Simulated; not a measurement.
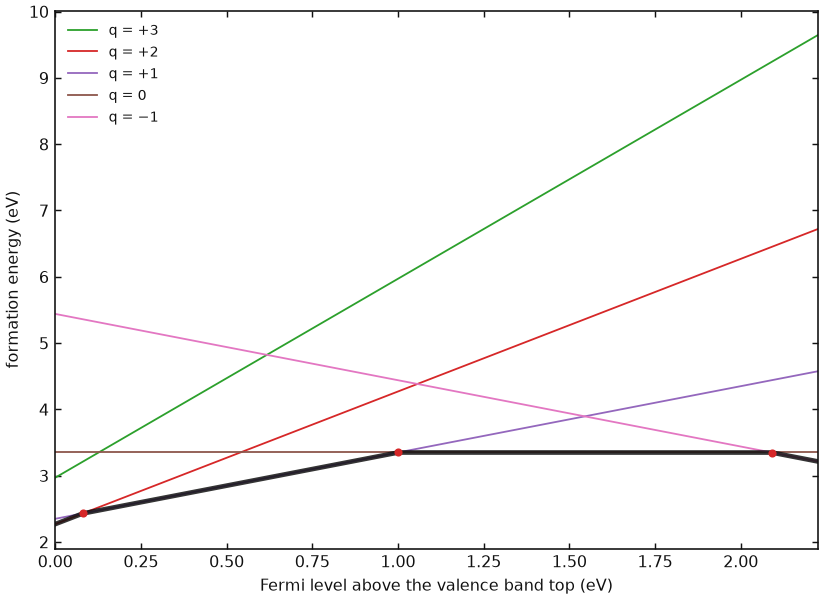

The figure shows the formation energy of each charge state against the Fermi level for vacancy (removed C) in SiC. The thick line follows the lowest charge state; the axis spans the host's computed gap.

Starting cell:
```xyz
8
Lattice="3.0941 0.0000 0.0000 -1.5471 2.6796 0.0000 0.0000 0.0000 10.1293" Properties=species:S:1:pos:R:3 pbc="T T T"
Si    1.5470    0.8932    9.4993
Si    0.0000    1.7864    4.4346
Si    0.0000    0.0000    6.9679
Si    0.0000    0.0000    1.9033
C     1.5470    0.8932    7.5949
C     0.0000    1.7864    2.5303
C     0.0000    0.0000    5.0687
C     0.0000    0.0000    0.0041
```

Calculation: charge states of a point defect in a periodic supercell, each relaxed, energies over the elements' standard states with the Fermi level at the host's valence band top, point-charge and potential alignment terms added, no band filling term, levels over that top; plane waves with PAW datasets; energies extrapolated to zero smearing. Level: PBE, allowed.

- host atoms in supercell: 32
- wave cutoff: 420 eV
- k mesh: 2×2×2
- occupations: Gaussian
- smearing width: 0.01 eV
- k shift: (0, 0, 0) (mesh steps)
- start displacement: 0 Å
- defect kind: vacancy
- removed element: C
- defect place: (0.6667, 0.3333, 0.7498) (fraction of the host cell vector)
- host gap: 2.224 eV
- static dielectric xx yy zz: (10.34, 10.34, 11.03)

> At which Fermi levels does the stable charge change?

The stable charge changes at 0.08 eV (+2/+1), 1.00 eV (+1/0) and 2.09 eV (0/−1) above the valence band top.

> Which charge is stable in p-type, intrinsic and n-type conditions?

Of the charges run, the lowest is +2 at the valence band top, 0 at mid-gap and −1 at the conduction band bottom, 2.22 eV higher.

> What is the formation energy at mid-gap?

With the Fermi level at mid-gap the formation energy is 3.4 eV against the elements' standard states.

Keep in mind: a crossing between the sampled k points may be missed; bands overlap; charged cell in a neutralising background; coarse k mesh; fractional moment from partly filled bands; narrow smearing for a metal; potential alignment in doubt; small supercell; starting moments lost; symmetry that the supercell leaves at the site kept.

Wall-clock times: PBE single point (32 atoms), 1.5 s on 4 threads of Intel Xeon at 2.6 GHz (Ice Lake); PBE relaxation (5 runs, 31 atoms), 9.2 to 29 s each on 4 threads of AMD EPYC 7B13 (Zen 3). Launch command: `dft run input.yaml --threads 4 --pin off --max-ram 10240MiB --backend cpu --events-out ev --progress --plain --runs-dir out`. Each time covers all that its run computed. The machines were shared with other jobs. The program was a development build.
